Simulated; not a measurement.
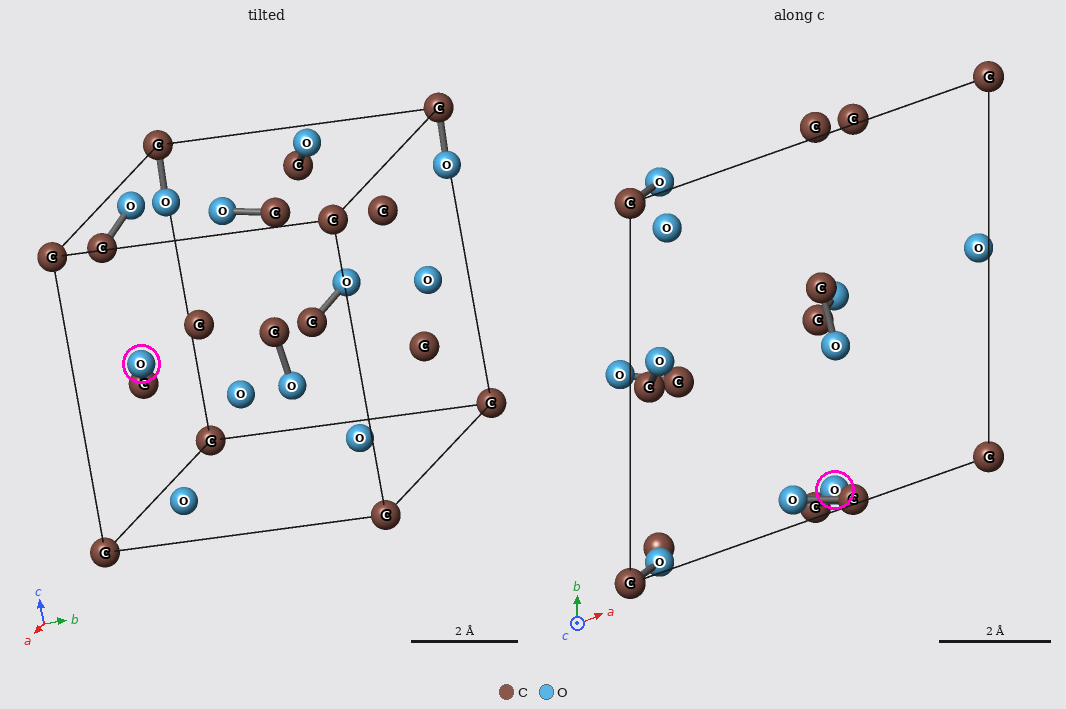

Ball-and-stick drawing of the structure, looking slightly off an axis and along the c axis. Lines trace the edges of the unit cell.

Treated as bonds: C–O up to 1.65 Å (cut-off distances).

The composition is CO.

What lies around C?

Answer. One O at about 1.1 Å.

What element is marked by the ring, and how is it coordinated?

Answer. It is an oxygen atom, bonded to one C at about 1.1 Å.

How far does the bonding extend?

Answer. The bonds build separate CO groups.

The initial geometry was a structure as deposited in the Crystallography Open Database. Later steps of the study changed the cell or its atoms. A calculation with the program used it as input.

At this level of theory the cell isn't at rest (compressed, at 6 GPa and force components up to 6.0 eV/Å), so its distances can differ from those at equilibrium, the more so the softer the solid.

Time and hardware: the PBE+D3(BJ) single point behind this (16 atoms in its input) needed 15 s (wall time) on 4 threads (processor not recorded). The program was a development build.
